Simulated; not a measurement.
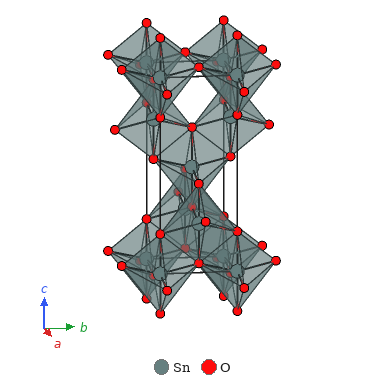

System: SnO₂, space group I4_1/amd (No. 141). The picture shows the conventional cell.

Starting cell:
```cif
data_structure
_symmetry_space_group_name_H-M 'P 1'
_symmetry_Int_Tables_number 1
_cell_length_a 5.8572
_cell_length_b 5.8572
_cell_length_c 5.8572
_cell_angle_alpha 139.947
_cell_angle_beta 139.947
_cell_angle_gamma 57.934
_cell_volume 82.47
loop_
_atom_site_label
_atom_site_type_symbol
_atom_site_fract_x
_atom_site_fract_y
_atom_site_fract_z
_atom_site_occupancy
Sn1 Sn 0.75000 0.25000 0.50000 1
Sn2 Sn 0.00000 0.00000 0.00000 1
O1 O 0.79709 0.79709 0.00000 1
O2 O 0.95291 0.45291 0.50000 1
O3 O 0.20291 0.20291 0.00000 1
O4 O 0.54709 0.04709 0.50000 1
```

How it was computed, with an electronic-structure code: perturbation theory at the zone centre of a relaxed insulator, optical modes (intensities summed over a level), dielectric tensors and Born charges, a negative frequency is imaginary, spin-unpolarised plane waves. Level: PBEsol.

periodic directions 3; potentials PAW; wave cutoff 420 eV; k mesh 8×8×8.

What does the calculation give for the infrared spectrum of the zone-centre phonons?

The strongest infrared line is at 556.4 cm⁻¹, followed by 435.0 (55 % of it) and 241.6 (29 % of it).

| frequency (cm⁻¹) | degeneracy | infrared ((debye/Å)²/amu) |
| --- | --- | --- |
| 144.5 | 2 | 0 |
| 174.4 | 2 | 0 |
| 241.6 | 2 | 16.6 |
| 277.9 | 1 | 0 |
| 435.0 | 1 | 31.6 |
| 503.7 | 1 | 0 |
| 514.6 | 1 | 0 |
| 556.4 | 2 | 57.9 |
| 563.5 | 1 | 0 |
| 720.3 | 2 | 0 |

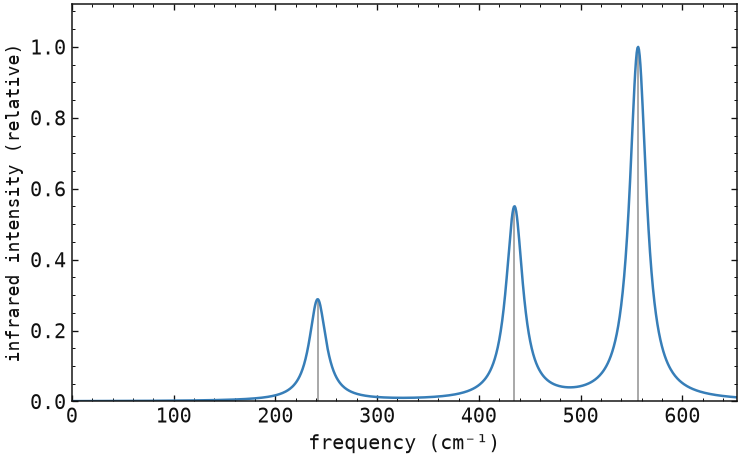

Lines are broadened by Lorentzians of 20 cm⁻¹ full width; the spectrum is scaled to its strongest line. These are zero-field (TO) frequencies; inactive modes don't show.

Time and hardware: the PBEsol phonon run behind this took 4.3 min on 4 threads of Arm Neoverse V2, with a peak memory of 2.9 GiB. Launch command: `dft run input.yaml --threads 4 --pin off --max-ram 6451MiB --backend cpu --events-out ev --progress --plain --runs-dir out`. The host was shared with other jobs. The program was a development build.
